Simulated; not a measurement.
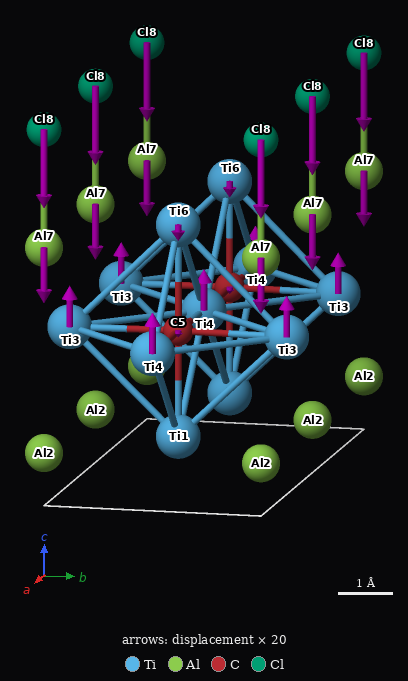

A constrained relaxation of a slab of composition Ti4Al2CCl (cut from the Pm-3m phase). The starting structure is drawn; purple arrows show the displacements, magnified 20 times.

A ball-and-stick model of the 2 × 1 repeat of the cell, outlined in the plane, without the vacuum, seen slightly off an axis.

Case: Cl put at a top Al site. The slab is the (1 0 0) face of Ti3AlC with Cl on it. 2 atoms are held fixed.

Method: DFT PBEsol, scalar-relativistic, plane waves, PAW. (plane-wave cutoff 420 eV; k-point mesh 7 × 7 × 1; occupations gaussian; smearing width 0.1 eV; no spin polarisation; dipole correction; atoms relaxed in a fixed cell; force threshold 0.03 eV/Å; at most 70 steps)

### Which element moves most?

Chlorine: up to 0.075 Å, against 0.053 Å for aluminium.

### What did the optimiser do to the structure, and how much energy did it gain?

The atom that moves furthest is Cl8 (0.075 Å along the normal (−c)). By element the largest moves are Cl 0.075 Å, Al 0.053 Å, Ti 0.039 Å, C 0.006 Å. The lattice vectors keep their values. Among the contacts that change: Ti3–Al7 2.817 → 2.755 Å, Ti3–Ti6 2.898 → 2.860 Å, Ti1–Ti3 2.865 → 2.893 Å, Al7–Cl8 2.239 → 2.217 Å. After 3 accepted moves (5 points after the start) the energy has fallen by 37.9 meV per cell of the calculation. Largest force component: 0.44 eV/Å at the start, 0.0075 eV/Å at the end. The line search rejected the trial step at point 1 of the run, counted from 0. 1 step only repeated the SCF at the same geometry.

Limits of the set-up: the cell has an odd number of electrons but was run without spin polarisation; the periodic images lie only 4.1 Å apart, so the values are limited by the cell's size.

The PBEsol relaxation behind this (8 atoms in its input) took 56 s of wall time on one thread of Intel Xeon 6975P-C (Granite Rapids), with a peak memory of 0.62 GiB. Launch command: `dft run input.yaml --threads 1 --pin off --max-ram 2560MiB --backend cpu --events-out ev --progress --plain --runs-dir out`. The host was shared, so the time is rough. The program was a development build.
